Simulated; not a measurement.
# PtSe2: substituted relatives, part 3 of 4

The structure type of PtSe2 is kept and its elements are changed: Pt → Ni, Se → Te; Pt → Pd, Se → Te. Wanted are volume, gap and formation energy of each.

DFT PBEsol, scalar-relativistic, plane waves, PAW.

## (5) Relaxing cell and atoms (NiTe2)

File input.yaml:

```yaml
crystal:
  lattice:
    - [3.8286237942, 0.0, 0.0]
    - [-1.9143118971, 3.3156854673, 0.0]
    - [0.0, 0.0, 5.1497238799]
  atoms:
    - { symbol: Ni, position: [0.0, 0.0, 0.0] }
    - { symbol: Te, position: [0.6666666667, 0.3333333333, 0.749159466] }
    - { symbol: Te, position: [0.3333333333, 0.6666666667, 0.250840534] }
basis:
  ecutwfc: 420
kpoints:
  mp_grid: { grid: [12, 12, 8] }
hamiltonian:
  xc: pbesol
scf:
  occupations: { method: gaussian, width: 0.1 }
output:
  forces: true
  stress: true
  eigenvalues: true
relax:
  adjacent_minimum: "off"
  f_tol: 0.01
  max_steps: 60
  cell: { stress_tol: 0.1 }
```

Started as:

```sh
> dft run input.yaml --threads 1 --pin off --max-ram 2560MiB --backend cpu --events-out ev --progress --plain --runs-dir out
```

Log, shortened:

```text
Warning: RAYON_NUM_THREADS=1 ignored (pool sized by the plan → 1); use --threads N
[...]
Pseudopotentials: kind: paw
Pseudopotential: Ni, paw, valence charge 18, recommended cutoff 420 eV (normal), Ni.paw
Pseudopotential: Te, paw, valence charge 16, recommended cutoff 420 eV (normal), Te.paw
Functional definition: PBEsol
[...]
Crystal: 3 atoms, lattice volume = 65.373 Å³
[...]
  cell:  # Å, volume = 65.4497 Å³
    - [3.8283912889223344, 0.0, 6.042766031806847e-19]
    - [-1.9141956444611672, 3.315484111833792, -1.5106915079517114e-19]
    - [8.127875238574361e-19, 2.346315478465301e-19, 5.156376732455156]
  atoms:
    - { symbol: Ni, position: [9.680903910508819e-36, 1.9361807821017637e-35, 0.0] }
    - { symbol: Te, position: [0.6666666666666666, 0.3333333333333333, 0.7486661231657539] }
    - { symbol: Te, position: [0.3333333333333333, 0.6666666666666666, 0.25133387683424624] }
```

Wall time 36 s (1 thread of Oxide Virtual Turin-like (Zen 5), shared host); peak memory 0.55 GiB.

The steps of the relaxation:

| step | energy from step 1 (eV/cell) | largest force component (eV/Å) | pressure (GPa) | volume (Å³) |
| --- | --- | --- | --- | --- |
| 1 | 0.0000 | 0.0399 | 0.19 | 65.37 |
| 2 | 0.0002 | 0.0596 | -0.02 | 65.29 |
| 3 | -0.0002 | 0.0040 | 0.01 | 65.45 |
| 4 | -0.0002 | 0.0040 | 0.01 | 65.45 |

Step 1 is the start. Step 4 repeats the geometry before it on a plane-wave basis chosen anew for that cell, so its energy need not be comparable with the rows above. Step 2 was tried and not accepted.

|  | before | after | change |
| --- | --- | --- | --- |
| a (Å) | 3.829 | 3.828 | 0.0 % |
| b (Å) | 3.829 | 3.828 | 0.0 % |
| c (Å) | 5.150 | 5.156 | +0.1 % |
| volume (Å³/atom) | 21.79 | 21.82 | +0.1 % |
| shortest distance (Å) | 2.560 | 2.562 | +0.1 % |
| space group (0.01 Å) | P-3m1 | P-3m1 | same |

Forces and stress were held to the start's 12 operations: a distortion of lower symmetry was not tested.

## (6) Swap Pt → Pd, Se → Te

The start of Te2Pd: fractional positions of relaxed PtSe2, cell scaled by 1.069, a guess from tabulated radii.

## (7) Probe: one point at the start (Te2Pd)

File input.yaml:

```yaml
crystal:
  lattice:
    - [4.017257472, 0.0, 0.0]
    - [-2.008628736, 3.4790470243, 0.0]
    - [0.0, 0.0, 5.2025434579]
  atoms:
    - { symbol: Pd, position: [0.0, 0.0, 0.0] }
    - { symbol: Te, position: [0.6666666667, 0.3333333333, 0.7393682785] }
    - { symbol: Te, position: [0.3333333333, 0.6666666667, 0.2606317215] }
basis:
  ecutwfc: 420
kpoints:
  mp_grid: { grid: [6, 6, 4] }
hamiltonian:
  xc: pbesol
scf:
  occupations: { method: gaussian, width: 0.1 }
output:
  forces: true
  stress: true
  eigenvalues: true
```

Started as:

```sh
> dft run input.yaml --threads 1 --pin off --max-ram 2560MiB --backend cpu --events-out ev --progress --plain --runs-dir out
```

Log, shortened:

```text
Warning: RAYON_NUM_THREADS=1 ignored (pool sized by the plan → 1); use --threads N
[...]
[... 1 set-up line as earlier in the session ...]
Pseudopotential: Pd, paw, valence charge 18, recommended cutoff 420 eV (normal), Pd.paw
[... 2 set-up lines as earlier in the session ...]
[...]
Crystal: 3 atoms, lattice volume = 72.712 Å³
[...]
Fermi energy:    12.885010 eV
[...]
--- Forces (eV/Å), atoms counted from 1 ---
  atom   1  Pd     0.00000000    -0.00000000     0.00000000
  atom   2  Te    -0.00000000    -0.00000000    -0.12467155
  atom   3  Te     0.00000000     0.00000000     0.12467155
[...]
--- Stress (GPa, compression-positive) ---
        0.587665      -0.000000      -0.000000
        0.000000       0.587665       0.000000
       -0.000000       0.000000      -0.861663
  P = ⅓ Tr σ = 0.1046 GPa (1.046 kbar)
--- Band table (eV; the first three rows and the last of 24) ---
[...]
```

It took 1.7 s on 1 thread of Oxide Virtual Turin-like (Zen 5), shared host; peak memory 0.38 GiB.

The probe gives pressure 0.1 GPa, largest force 0.12 eV/Å, gap on this mesh none (metal). By this gap the next run takes a mesh of 12×12×8.

## (8) Relaxing cell and atoms (Te2Pd)

Edit input.yaml of step 7 so:

```diff
@@ -12,3 +12,3 @@
 kpoints:
-  mp_grid: { grid: [6, 6, 4] }
+  mp_grid: { grid: [12, 12, 8] }
 hamiltonian:
@@ -21 +21,6 @@
   eigenvalues: true
+relax:
+  adjacent_minimum: "off"
+  f_tol: 0.01
+  max_steps: 60
+  cell: { stress_tol: 0.1 }
```

Started as:

```sh
> dft run input.yaml --threads 1 --pin off --max-ram 2560MiB --backend cpu --events-out ev --progress --plain --runs-dir out
```

Log:

```text
Warning: RAYON_NUM_THREADS=1 ignored (pool sized by the plan → 1); use --threads N
[... 7 set-up lines as earlier in the session ...]
Crystal: 3 atoms, lattice volume = 72.712 Å³
Basis set: ecut = 420 eV, 1409 PW (Γ), exchange–correlation on 54×54×72 points (8 copies of the dense FFT grid, shifted against one another)
Bands: 30, of which v1, the nominal top of the filled ones, is band 25 counted from 1 (24 counted from 0)
[... 1 set-up line as earlier in the session ...]
Space group: P-3m1 (ITA 164), of the structure as read, at distance tolerance 4.2e-5 Å
k-points: 131 of 1152
Non-local potential: Pd, projectors of the file, l = 0: 2, l = 1: 2, l = 2: 2, l = 3: 1
[... 2 set-up lines as earlier in the session ...]
PAW frozen core: Pd, regenerated for the run's functional, and the local potential with it (the file was generated under x = pbe(κ = 0.804, μ = 0.2195149727645171), c = pbe(β = 0.06672455060314922))
[... 1 set-up line as earlier in the session ...]
PAW one-centre angular grid: Pd, 590 points (default); XC on 64 Gauss nodes
[... 4 set-up lines as earlier in the session ...]
SCF iter   1: F=—  HF=-20710.774171 eV  |F-HF|=—  |Δ(HF+E_count)|=         —  Δρ=7.37e-3  dr2=5.20e-2  ethr=1.77e-3  ⟨swp⟩=6.1  Hψ=16901  notcnv=0
preconditioner: auto → LDOS  [metal: Δε(μ)=0.011 eV  Ē_g=8.814 eV  σ=0.100 eV  W_gap=0.06  n_scr=22 (ndim 8)  ℏωp=20.4 eV  f_vac=0.012  D(μ)=1.70/eV (n_scr^D=8)  β→1.0]
SCF iter   2: F=—  HF=-20710.768760 eV  |F-HF|=—  |Δ(HF+E_count)|=   5.41e-3  Δρ=3.70e-3  dr2=8.01e-3  ethr=1.04e-4  ⟨swp⟩=2.4  Hψ=8587  notcnv=0  defer=40
preconditioner: auto → Kerker (q_TF=auto, 2.563 Å⁻¹)  [metal: Δε(μ)=0.007 eV  Ē_g=8.854 eV  σ=0.100 eV  W_gap=0.04  n_scr=22 (ndim 8)  ℏωp=20.4 eV  f_vac=0.009  D(μ)=1.70/eV (n_scr^D=8)  β→0.5]
SCF iter   3: F=—  HF=-20710.766132 eV  |F-HF|=—  |Δ(HF+E_count)|=   2.63e-3  Δρ=7.91e-4  dr2=8.49e-4  ethr=1.60e-5  ⟨swp⟩=2.7  Hψ=7168  notcnv=0  defer=40
SCF iter   4: F=—  HF=-20710.765997 eV  |F-HF|=—  |Δ(HF+E_count)|=   1.35e-4  Δρ=2.07e-4  dr2=1.05e-4  ethr=1.70e-6  ⟨swp⟩=2.5  Hψ=6175  notcnv=0  defer=40
SCF iter   5: F=—  HF=-20710.765989 eV  |F-HF|=—  |Δ(HF+E_count)|=   8.64e-6  Δρ=9.91e-5  dr2=1.37e-5  ethr=2.10e-7  ⟨swp⟩=2.0  Hψ=4692  notcnv=0  defer=40
SCF iter   6: F=—  HF=-20710.766002 eV  |F-HF|=—  |Δ(HF+E_count)|=   1.38e-5  Δρ=2.91e-5  dr2=1.04e-6  ethr=2.75e-8  ⟨swp⟩=2.0  Hψ=5040  notcnv=0  defer=39
SCF iter   7: F=-20710.766002 eV  HF=-20710.766002 eV  |F-HF|=1.05e-8  |Δ(HF+E_count)|=   1.26e-7  Δρ=7.11e-6  dr2=6.46e-8  ethr=2.00e-10  ⟨swp⟩=6.1  Hψ=17479  notcnv=0
SCF 1 converged in 7 iterations: F = -20710.766002 eV  dr2 = 6.46e-8
relax step   1: F+E_penalty+E_count = -20710.76600236 eV  Δ(F+E_penalty+E_count) = +0.000e0 eV  max|allowed force component| = 1.824e-1 eV/Å  Δτ_max = 0.0000 Å  P = +0.118 GPa  Ω = 72.712 Å³  (7 SCF iters, dr2 threshold 1.00e-7 eV, accepted)
Crystal: 3 atoms, lattice volume = 68.626 Å³
Basis set: ecut = 420 eV, 1373 PW (Γ), exchange–correlation on 54×54×72 points (8 copies of the dense FFT grid, shifted against one another)
[... 2 set-up lines as earlier in the session ...]
iter 1 solved again at ethr=2.79e-5 eV; its pass at ethr=3.10e-3 eV (dr2=1.40e-2 eV) is discarded
SCF iter   1: F=—  HF=-20710.696038 eV  |F-HF|=—  |Δ(HF+E_count)|=         —  Δρ=5.70e-3  dr2=1.35e-2  ethr=2.79e-5  ⟨swp⟩=2.0  Hψ=21609  notcnv=0
preconditioner: auto → Kerker (q_TF=auto, 2.588 Å⁻¹)  [metal: Δε(μ)=0.014 eV  Ē_g=8.910 eV  σ=0.100 eV  W_gap=0.08  n_scr=22 (ndim 8)  ℏωp=21.0 eV  f_vac=0.001  D(μ)=1.46/eV (n_scr^D=8)]
SCF iter   2: F=—  HF=-20710.694948 eV  |F-HF|=—  |Δ(HF+E_count)|=   1.09e-3  Δρ=3.36e-3  dr2=6.45e-3  ethr=2.69e-5  ⟨swp⟩=1.0  Hψ=3930  notcnv=0
SCF iter   3: F=—  HF=-20710.694048 eV  |F-HF|=—  |Δ(HF+E_count)|=   8.99e-4  Δρ=4.67e-4  dr2=2.88e-4  ethr=1.29e-5  ⟨swp⟩=1.5  Hψ=4282  notcnv=0
SCF iter   4: F=—  HF=-20710.694018 eV  |F-HF|=—  |Δ(HF+E_count)|=   3.06e-5  Δρ=1.38e-4  dr2=2.06e-5  ethr=5.76e-7  ⟨swp⟩=2.2  Hψ=5458  notcnv=0
SCF iter   5: F=—  HF=-20710.694016 eV  |F-HF|=—  |Δ(HF+E_count)|=   1.40e-6  Δρ=4.02e-5  dr2=1.35e-6  ethr=4.12e-8  ⟨swp⟩=2.0  Hψ=4882  notcnv=0
SCF iter   6: F=-20710.694016 eV  HF=-20710.694016 eV  |F-HF|=2.24e-8  |Δ(HF+E_count)|=   8.65e-8  Δρ=9.93e-6  dr2=9.45e-8  ethr=6.00e-10  ⟨swp⟩=7.0  Hψ=17581  notcnv=0
SCF 2 converged in 6 iterations: F = -20710.694016 eV  dr2 = 9.45e-8
relax step   2: F+E_penalty+E_count = -20710.69401639 eV  Δ(F+E_penalty+E_count) = +7.199e-2 eV  max|allowed force component| = 7.654e-1 eV/Å  Δτ_max = 0.1445 Å  P = +1.736 GPa  Ω = 68.626 Å³  energy of the carried Pulay correction = +1.010e-3 eV  (6 SCF iters, dr2 threshold 3.00e-7 eV, rejected (line search))
Crystal: 3 atoms, lattice volume = 71.994 Å³
iter 1 solved again at ethr=1.85e-5 eV; its pass at ethr=3.10e-3 eV (dr2=9.24e-3 eV) is discarded
SCF iter   1: F=—  HF=-20710.777234 eV  |F-HF|=—  |Δ(HF+E_count)|=         —  Δρ=4.56e-3  dr2=8.98e-3  ethr=1.85e-5  ⟨swp⟩=1.7  Hψ=22489  notcnv=0
preconditioner: auto → Kerker (q_TF=auto, 2.567 Å⁻¹)  [metal: Δε(μ)=0.007 eV  Ē_g=8.864 eV  σ=0.100 eV  W_gap=0.04  n_scr=22 (ndim 8)  ℏωp=20.5 eV  f_vac=0.008  D(μ)=1.59/eV (n_scr^D=8)]
SCF iter   2: F=—  HF=-20710.776622 eV  |F-HF|=—  |Δ(HF+E_count)|=   6.13e-4  Δρ=2.68e-3  dr2=4.29e-3  ethr=1.80e-5  ⟨swp⟩=1.0  Hψ=3930  notcnv=0
SCF iter   3: F=—  HF=-20710.776180 eV  |F-HF|=—  |Δ(HF+E_count)|=   4.41e-4  Δρ=3.76e-4  dr2=2.03e-4  ethr=8.58e-6  ⟨swp⟩=1.6  Hψ=4063  notcnv=0
SCF iter   4: F=—  HF=-20710.776152 eV  |F-HF|=—  |Δ(HF+E_count)|=   2.81e-5  Δρ=1.11e-4  dr2=1.56e-5  ethr=4.06e-7  ⟨swp⟩=2.2  Hψ=5361  notcnv=0
SCF iter   5: F=—  HF=-20710.776170 eV  |F-HF|=—  |Δ(HF+E_count)|=   1.72e-5  Δρ=3.27e-5  dr2=1.18e-6  ethr=3.12e-8  ⟨swp⟩=2.1  Hψ=4731  notcnv=0
SCF iter   6: F=—  HF=-20710.776169 eV  |F-HF|=—  |Δ(HF+E_count)|=   1.74e-7  Δρ=9.35e-6  dr2=8.95e-8  ethr=2.36e-9  ⟨swp⟩=2.0  Hψ=5148  notcnv=0
SCF iter   7: F=—  HF=-20710.776169 eV  |F-HF|=—  |Δ(HF+E_count)|=   4.46e-9  Δρ=2.49e-6  dr2=4.62e-9  ethr=1.79e-10  ⟨swp⟩=2.0  Hψ=5236  notcnv=0
SCF iter   8: F=—  HF=-20710.776169 eV  |F-HF|=—  |Δ(HF+E_count)|=  2.22e-10  Δρ=7.87e-7  dr2=5.68e-10  ethr=9.25e-12  ⟨swp⟩=2.0  Hψ=6632  notcnv=0
SCF iter   9: F=-20710.776169 eV  HF=-20710.776169 eV  |F-HF|=3.64e-12  |Δ(HF+E_count)|=  3.64e-11  Δρ=2.24e-7  dr2=6.83e-11  ethr=1.00e-12  ⟨swp⟩=5.4  Hψ=14497  notcnv=0
SCF 3 converged in 9 iterations: F = -20710.776169 eV  dr2 = 6.83e-11
relax step   3: F+E_penalty+E_count = -20710.77616936 eV  Δ(F+E_penalty+E_count) = -1.017e-2 eV  max|allowed force component| = 2.136e-2 eV/Å  Δτ_max = 0.0287 Å  P = -0.045 GPa  Ω = 71.994 Å³  energy of the carried Pulay correction = +1.733e-4 eV  (9 SCF iters, accepted)
[... 12 lines left out ...]
relax step   4: F+E_penalty+E_count = -20710.77893069 eV  Δ(F+E_penalty+E_count) = -2.761e-3 eV  max|allowed force component| = 5.823e-2 eV/Å  Δτ_max = 0.0016 Å  P = +0.478 GPa  Ω = 71.416 Å³  energy of the carried Pulay correction = +3.141e-4 eV  (6 SCF iters, dr2 threshold 3.00e-7 eV, accepted)
[... 11 lines left out ...]
relax step   5: F+E_penalty+E_count = -20710.77967388 eV  Δ(F+E_penalty+E_count) = -7.432e-4 eV  max|allowed force component| = 7.168e-3 eV/Å  Δτ_max = 0.0023 Å  P = -0.079 GPa  Ω = 71.727 Å³  energy of the carried Pulay correction = +2.383e-4 eV  (6 SCF iters, dr2 threshold 3.00e-7 eV, accepted)
Basis set: ecut = 420 eV, 1397 PW (Γ), exchange–correlation on 60×60×72 points (8 copies of the dense FFT grid, shifted against one another)
[... 1 set-up line as earlier in the session ...]
iter 1 solved again at ethr=4.52e-8 eV; its pass at ethr=3.10e-3 eV (dr2=2.26e-5 eV) is discarded
SCF iter   1: F=—  HF=-20710.779392 eV  |F-HF|=—  |Δ(HF+E_count)|=         —  Δρ=1.24e-4  dr2=3.47e-7  ethr=4.52e-8  ⟨swp⟩=3.9  Hψ=27393  notcnv=0
preconditioner: auto → Kerker (q_TF=auto, 2.569 Å⁻¹)  [metal: Δε(μ)=0.007 eV  Ē_g=8.853 eV  σ=0.100 eV  W_gap=0.04  n_scr=22 (ndim 8)  ℏωp=20.6 eV  f_vac=0.006  D(μ)=1.53/eV (n_scr^D=8)]
SCF iter   2: F=—  HF=-20710.779423 eV  |F-HF|=—  |Δ(HF+E_count)|=   3.02e-5  Δρ=6.29e-5  dr2=9.54e-8  ethr=6.95e-10  ⟨swp⟩=2.2  Hψ=6545  notcnv=0
SCF iter   3: F=—  HF=-20710.779430 eV  |F-HF|=—  |Δ(HF+E_count)|=   7.29e-6  Δρ=3.32e-6  dr2=2.96e-9  ethr=1.91e-10  ⟨swp⟩=1.5  Hψ=4857  notcnv=0
SCF iter   4: F=—  HF=-20710.779430 eV  |F-HF|=—  |Δ(HF+E_count)|=   1.47e-8  Δρ=8.72e-7  dr2=1.04e-9  ethr=5.91e-12  ⟨swp⟩=2.1  Hψ=5799  notcnv=0
iter 5 did not close the SCF: its close was put off for the readings that it lacked (scf_convergence_deferred on its scf_iter line)
SCF iter   5: F=-20710.779430 eV  HF=-20710.779430 eV  |F-HF|=2.18e-11  |Δ(HF+E_count)|=  3.64e-10  Δρ=2.83e-7  dr2=7.84e-11  ethr=2.07e-12  ⟨swp⟩=2.0  Hψ=5004  notcnv=0
SCF iter   6: F=-20710.779430 eV  HF=-20710.779430 eV  |F-HF|=7.28e-12  |Δ(HF+E_count)|=  7.28e-12  Δρ=8.48e-8  dr2=3.85e-12  ethr=1.00e-12  ⟨swp⟩=3.6  Hψ=14037  notcnv=0
SCF 6 converged in 6 iterations: F = -20710.779430 eV  dr2 = 3.85e-12
relax step   6: F+E_penalty+E_count = -20710.77942996 eV  Δ(F+E_penalty+E_count) = +2.439e-4 eV  max|allowed force component| = 7.125e-3 eV/Å  Δτ_max = 0.0000 Å  P = -0.079 GPa  Ω = 71.727 Å³  stress off target by 8.80e-2 GPa  SCF on the basis re-selected at this cell (its energy is not comparable with the rows above)  (6 SCF iters)
basis re-selected at this cell: Δ(F+E_penalty+E_count) = +2.439e-4 eV, ΔP = +0.001 GPa vs the last step (what re-selecting the basis moved, of the pressure what is left beyond the Pulay correction that the steps carried, after the strain that the cell walked since its last selection, with what the two solves' SCF thresholds leave and, on support functions, any second-order correction that the steps lacked; it is no measure of the basis error at this ecutwfc). The dense FFT grid was sized anew with the basis: this SCF ran on 30×30×36 points, the steps before it on 27×27×36, so part of this shift can come from that change (see relax.cell in the input reference). This SCF's stress stands 8.80e-2 GPa from its target on what of the cell is left free (relax.cell.stress_tol is 1.00e-1 GPa) and its largest allowed force component is 7.12e-3 eV/Å (relax.f_tol is 1.00e-2 eV/Å): within both
SCF converged after 6 iterations
Free energy (F): -20710.779430 eV
Harris-Foulkes:  -20710.779430 eV  (|F-HF|=7.28e-12)
Internal energy: -20710.771759 eV  (E = F + TS)
E sigma→0 (E₀):  -20710.775595 eV
Entropy (-TS):   -0.007671 eV (-2.557 meV/atom)
Fermi energy:    13.068944 eV
--- Per-component energies (eV) ---
  E_band       = -675.657264
  E_kinetic    = 877.206875
  E_local      = -4661.040071  (includes V_loc(G=0)·N_el)
  E_nonlocal   = -396.974250
  E_hartree    = 2508.605325
  E_xc         = -415.905188
  E_vxc        = -421.513791  (∫ρ·V_xc dr)
  E_paw        = -12854.551775  (= ΣΔE_a)
  E_vpaw       = -1090.546483  (= ΣTr[D̂ρ^β])
  E_aug_tail   = -0.000177  (compensation charges beyond the density's cutoff)
  E_ewald      = -5769.164652
  E_core_change = 1.052154  (= ΣΔE_core)
  E_smearing   = -0.007671  (= −TS)
  E_closure    = -0.000000  (closes the sum)
  Σ components = -20710.779430   (vs F -20710.779430, Δ=0.00e0)
--- Forces (eV/Å), atoms counted from 1 ---
  atom   1  Pd     0.00000000    -0.00000000     0.00000000
  atom   2  Te     0.00000000    -0.00000000    -0.00712459
  atom   3  Te    -0.00000000     0.00000000     0.00712459
  max |Σ_I F_I| component: 4.34e-19 eV/Å
--- Stress (GPa, compression-positive) ---
       -0.088014      -0.000000      -0.000000
       -0.000000      -0.088014      -0.000000
       -0.000000      -0.000000      -0.060332
  P = ⅓ Tr σ = -0.0788 GPa (-0.788 kbar)
--- Band table (eV; the first three rows and the last of 131) ---
  k-point 0: bands = ["-72.0063", "-37.7903", "-37.7903", "-37.7107", "-24.2038", "-24.2038", "-24.1991", "-24.1912", "-24.1741", "-24.1741", "-24.1606", "-24.1606", "-24.1597", "-24.1597", "-0.5856", "2.9162", "6.8875", "7.9714", "7.9714", "9.6588", "9.6588", "10.7261", "12.9863", "12.9863", "13.6700", "13.6700", "14.9965", "15.9991", "18.1970", "19.4798"]
  k-point 1: bands = ["-72.0063", "-37.7903", "-37.7903", "-37.7108", "-24.2030", "-24.2030", "-24.1990", "-24.1913", "-24.1756", "-24.1756", "-24.1603", "-24.1603", "-24.1592", "-24.1592", "-0.5047", "2.6370", "7.2225", "7.9888", "7.9888", "9.6528", "9.6528", "10.7451", "12.7527", "12.7527", "13.9494", "13.9494", "14.6042", "16.1208", "18.4738", "19.3255"]
  k-point 2: bands = ["-72.0063", "-37.7903", "-37.7903", "-37.7108", "-24.2009", "-24.2009", "-24.1987", "-24.1915", "-24.1792", "-24.1792", "-24.1602", "-24.1602", "-24.1579", "-24.1579", "-0.2639", "2.0103", "7.9845", "8.0319", "8.0319", "9.6395", "9.6395", "10.8109", "12.4117", "12.4117", "13.7117", "14.4188", "14.4188", "16.5609", "18.9537", "18.9895"]
  k-point 130: bands = ["-72.0062", "-37.7923", "-37.7923", "-37.7106", "-24.1994", "-24.1994", "-24.1966", "-24.1825", "-24.1825", "-24.1823", "-24.1596", "-24.1591", "-24.1591", "-24.1572", "1.6998", "1.6998", "7.3413", "7.3413", "8.5451", "9.0453", "9.4140", "9.4140", "9.8814", "10.4720", "10.4720", "15.7028", "15.7028", "20.2587", "20.3549", "20.3549"]
--- Relaxed structure (5 steps of the walk, 4 accepted, 1 SCFs on fresh bases) ---
  F+E_penalty+E_count = -20710.77942996 eV   max|allowed force component| = 7.125e-3 eV/Å   (the final SCF, on the basis selected at the relaxed cell)
  cell:  # Å, volume = 71.7266 Å³
    - [4.043009321749846, -4.8659118044163414e-34, -5.84775061613692e-18]
    - [-2.021504660874923, 3.5013487803726595, 2.9238753080684588e-18]
    - [-7.573120947173217e-18, -1.7604447545798337e-33, 5.066874648238035]
  atoms:
    - { symbol: Pd, position: [5.746936850102224e-35, 3.075442995574928e-36, 0.0] }
    - { symbol: Te, position: [0.6666666666666665, 0.3333333333333333, 0.7330974181798817] }
    - { symbol: Te, position: [0.3333333333333333, 0.6666666666666666, 0.26690258182011833] }
```

It took 52 s on 1 thread of Oxide Virtual Turin-like (Zen 5), shared host; peak memory 0.56 GiB.

Relaxation path:

| step | E - E(step 1) (eV/cell) | largest force component (eV/Å) | pressure (GPa) | volume (Å³) |
| --- | --- | --- | --- | --- |
| 1 | 0.0000 | 0.1824 | 0.12 | 72.71 |
| 2 | 0.0720 | 0.7654 | 1.74 | 68.63 |
| 3 | -0.0102 | 0.0214 | -0.05 | 71.99 |
| 4 | -0.0129 | 0.0582 | 0.48 | 71.42 |
| 5 | -0.0137 | 0.0072 | -0.08 | 71.73 |
| 6 | -0.0134 | 0.0071 | -0.08 | 71.73 |

Step 1 is the start. Step 6 repeats the geometry before it on a plane-wave basis chosen anew for that cell, so its energy need not be comparable with the rows above. Step 2 was tried and not accepted.

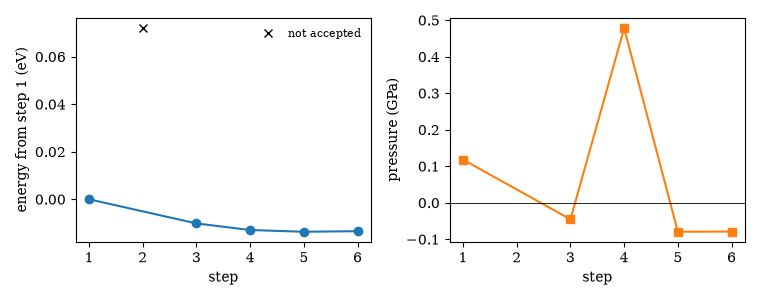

Energy and pressure along the relaxation.

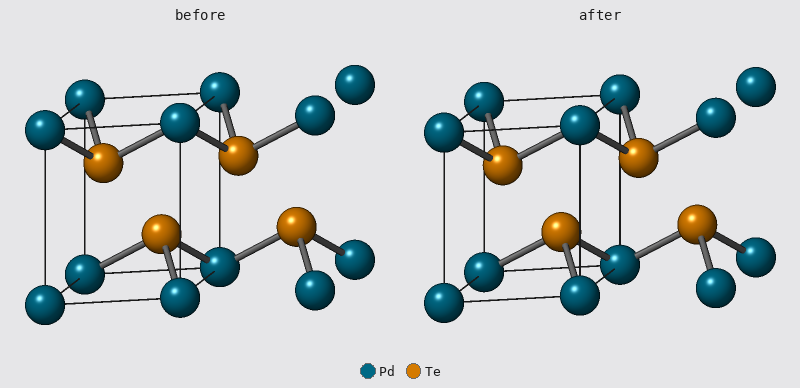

Before and after, at one scale.

|  | before | after | change |
| --- | --- | --- | --- |
| a (Å) | 4.017 | 4.043 | +0.6 % |
| b (Å) | 4.017 | 4.043 | +0.6 % |
| c (Å) | 5.203 | 5.067 | -2.6 % |
| volume (Å³/atom) | 24.24 | 23.91 | -1.4 % |
| shortest distance (Å) | 2.687 | 2.698 | +0.4 % |
| space group (0.01 Å) | P-3m1 | P-3m1 | same |

Forces and stress were held to the start's 12 operations: a distortion of lower symmetry was not tested.

[end of part 3 of 4]
